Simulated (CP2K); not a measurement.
# A series of single points on MnS

System: MnS (R-3m, 2 atoms in the cell).
Method: Kohn-Sham DFT of a periodic cell, PBE, GTH-PBE with UZH-TZVP basis (short-range sets on d metals), spin-polarised (CP2K 2026.2).

The 6 runs differ only in the geometry, by an even scaling of the cell at fixed fractional positions. The structure derives from a Materials Project entry.

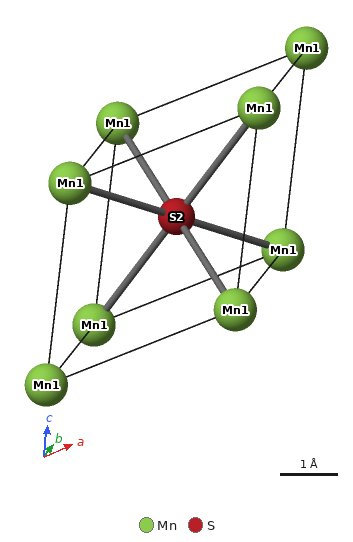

Figure 1. The structure of run 4 (ball-and-stick view of the cell of the calculation, seen slightly off an axis; atoms are numbered from 1 in the order of the input). An atom can appear more than once, as a periodic image.

### Input of run 4
```
&GLOBAL
  PROJECT mns_eos
  RUN_TYPE ENERGY_FORCE
  PRINT_LEVEL LOW
&END GLOBAL
&FORCE_EVAL
  METHOD QS
  STRESS_TENSOR ANALYTICAL
  &DFT
    BASIS_SET_FILE_NAME BASIS_MOLOPT_UCL
    BASIS_SET_FILE_NAME BASIS_MOLOPT_UZH
    POTENTIAL_FILE_NAME GTH_POTENTIALS
    UKS T
    MULTIPLICITY 6
    WFN_RESTART_FILE_NAME previous-RESTART.kp
    &MGRID
      CUTOFF 500
      REL_CUTOFF 60
      NGRIDS 5
    &END MGRID
    &QS
      METHOD GPW
      EPS_DEFAULT 1.0E-10
    &END QS
    &KPOINTS
      SCHEME MONKHORST-PACK 9 9 9
      GAMMA_CENTERED T
      SYMMETRY T
      SYMMETRY_BACKEND SPGLIB
    &END KPOINTS
    &SCF
      SCF_GUESS RESTART
      EPS_SCF 1.0E-6
      MAX_SCF 150
      ADDED_MOS 13 18
      CHOLESKY OFF
      EPS_EIGVAL 1.0E-7
      &DIAGONALIZATION ON
        ALGORITHM STANDARD
      &END DIAGONALIZATION
      &MIXING ON
        METHOD PULAY_MIXING
        ALPHA 0.4
        BETA 1.5
        NBUFFER 6
      &END MIXING
      &SMEAR ON
        METHOD FERMI_DIRAC
        ELECTRONIC_TEMPERATURE [K] 580.226
      &END SMEAR
    &END SCF
    &XC
      &XC_FUNCTIONAL PBE
      &END XC_FUNCTIONAL
    &END XC
    &PRINT
      &KPOINTS ON
      &END KPOINTS
      &MULLIKEN ON
      &END MULLIKEN
      &MO ON
        ENERGIES T
        OCCUPATION_NUMBERS T
        &EACH
          QS_SCF 0
        &END EACH
        ADD_LAST NUMERIC
      &END MO
    &END PRINT
  &END DFT
  &SUBSYS
    &CELL
      A 3.6699023061 0.0000000000 0.0000000000
      B 1.8205943948 3.1864743819 0.0000000000
      C 1.8205943948 1.0566033848 3.0061949826
      PERIODIC XYZ
    &END CELL
    &COORD
      Mn  0.0000000000 0.0000000000 0.0000000000
      S   3.6555455479 2.1215388833 1.5030974913
    &END COORD
    &KIND Mn
      BASIS_SET TZVP-MOLOPT-SR-GTH-q15
      POTENTIAL GTH-PBE-q15
      MAGNETIZATION 4.0
    &END KIND
    &KIND S
      BASIS_SET TZVP-MOLOPT-PBE-GTH-q6
      POTENTIAL GTH-PBE-q6
      POTENTIAL_FILE_NAME POTENTIAL_UZH
    &END KIND
    &PRINT
      &ATOMIC_COORDINATES ON
      &END ATOMIC_COORDINATES
      &CELL ON
      &END CELL
      &SYMMETRY ON
      &END SYMMETRY
    &END PRINT
  &END SUBSYS
  &PRINT
    &FORCES ON
    &END FORCES
    &STRESS_TENSOR ON
    &END STRESS_TENSOR
  &END PRINT
&END FORCE_EVAL
```

Command:
```bash
OMP_NUM_THREADS=2 cp2k.psmp -i mns_eos.inp -o mns_eos.out
```

Lattice vectors (Å) and fractional positions of run 4:
```
   3.669902    0.000000    0.000000
   1.820594    3.186474    0.000000
   1.820594    1.056603    3.006195
Mn  0.000000  0.000000  0.000000
S   0.500000  0.500000  0.500000
```

Run 5 differs from it as follows:
```diff
-      A 3.6699023061 0.0000000000 0.0000000000
-      B 1.8205943948 3.1864743819 0.0000000000
-      C 1.8205943948 1.0566033848 3.0061949826
+      A 3.6937335083 0.0000000000 0.0000000000
+      B 1.8324167676 3.2071663538 0.0000000000
+      C 1.8324167676 1.0634646380 3.0257162762
-      S   3.6555455479 2.1215388833 1.5030974913
+      S   3.6792835217 2.1353154959 1.5128581381
```

### Results, with one run withheld

| run | volume per atom (Å³) | free energy per atom, from the lowest run given (meV) | pressure (GPa) |
| --- | --- | --- | --- |
| 1 | 16.199 | 11.31 | 4.09 |
| 2 | 16.543 | 4.09 | 2.62 |
| 3 | 16.888 | 0.00 | 1.21 |
| 4 | 17.577 | 0.22 | −1.24 |
| 5 | 17.922 | ? | ? |
| 6 | 18.267 | 10.18 | −3.36 |

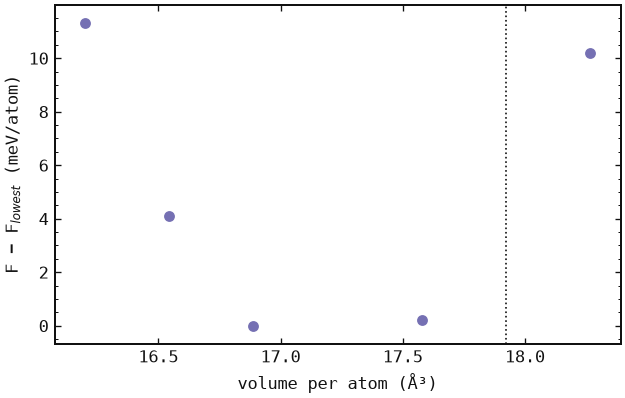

Figure 2. Free energy per atom of the runs given; the dotted line marks run 5.

Fit the runs given and predict run 5.

A cubic polynomial in V^(−2/3) (the Birch–Murnaghan form), fitted to the 5 runs given, misses them by under 0.01 meV per atom. With x = V^(−2/3) − 0.15085 Å⁻², it reads F = −0.97765 + 560.23 x + 3.2907e+05 x² − 7.8332e+05 x³ (meV per atom). At run 5 it gives 4.08 meV per atom, and the run itself gives 4.06. The slope of the fit gives a pressure −dF/dV of −2.33 GPa there, and the run prints −2.32 GPa. The fit has its minimum at 17.213 Å³ per atom, where V d²F/dV² gives 61.6 GPa. Cell shape and fractional positions are held, so this is the stiffness under even scaling; the relaxed bulk modulus wasn't computed.

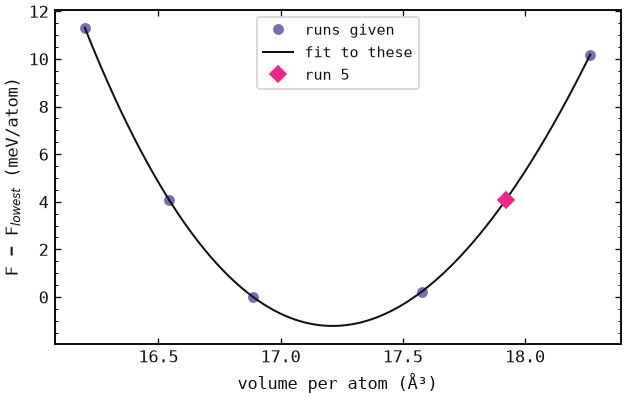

Figure 3. The fit and the withheld run.

### Some lines of the output (run 5)
```
[...]
  Fermi energy:                                                 0.29569331138515
  Total energy:                                              -114.37608693876567
  Total energy (extrapolated to T->0):                       -114.37599952523712
 MO| E(Fermi):            0.295693 a.u.          8.046224 eV
 MO| Band gap:            0.176576 a.u.          4.804880 eV
 MO| Band gap:            0.159657 a.u.          4.344500 eV
 MO| Band gap:            0.134944 a.u.          3.672017 eV
 MO| Band gap:            0.130915 a.u.          3.562386 eV
 MO| Band gap:            0.109090 a.u.          2.968484 eV
 MO| Band gap:            0.116658 a.u.          3.174421 eV
 MO| Band gap:            0.092977 a.u.          2.530039 eV
 MO| Band gap:            0.132387 a.u.          3.602425 eV
 MO| Band gap:            0.108333 a.u.          2.947890 eV
 MO| Band gap:            0.134062 a.u.          3.648012 eV
```

Timing: 6 timed runs behind this (PBE single point; inputs of 2 atoms) needed 47 to 83 s of wall time each (median 61 s), on 2 threads of Arm Neoverse V2. The hosts were shared, so the times are rough.
